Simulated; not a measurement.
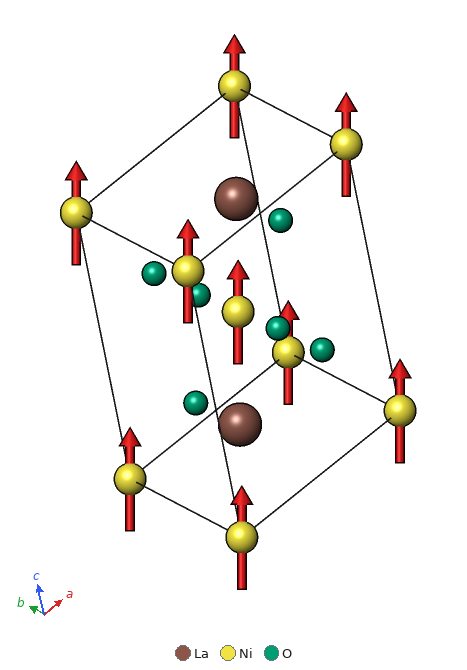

Spheres-only representation of a periodic structure, projected slightly off an axis. The simulation cell is drawn as a box. Arrows are the site magnetic moments above 0.25 μB (those induced on non-metal atoms are left out); longer means larger, and red and blue are up and down (without spin-orbit coupling the axis itself is arbitrary).

This is the state reached for LaNiO3. Computational set-up: DFT PBE, scalar-relativistic, plane waves, PAW, plane-wave cutoff 420 eV, a 6×6×6 sampling of the Brillouin zone, Gaussian smearing of 0.05 eV, collinear spins.

Q: Read the magnetic state from the picture.

A: Ferromagnetic (within this cell). Site moments: 2 Ni +0.3 μB. The net spin moment of the whole cell is 0.8 μB.

Origin of the cell: a structure based on an entry of the Crystallography Open Database. It was relaxed at fixed volume with DFT PBE, scalar-relativistic, plane waves, PAW.

Cost: the PBE fixed-volume relaxation behind this (10 atoms in its input) needed 39 s on 4 threads of Arm Neoverse V2, with a peak memory of 0.74 GiB. The host was shared, so the time is rough. The program was a development build.
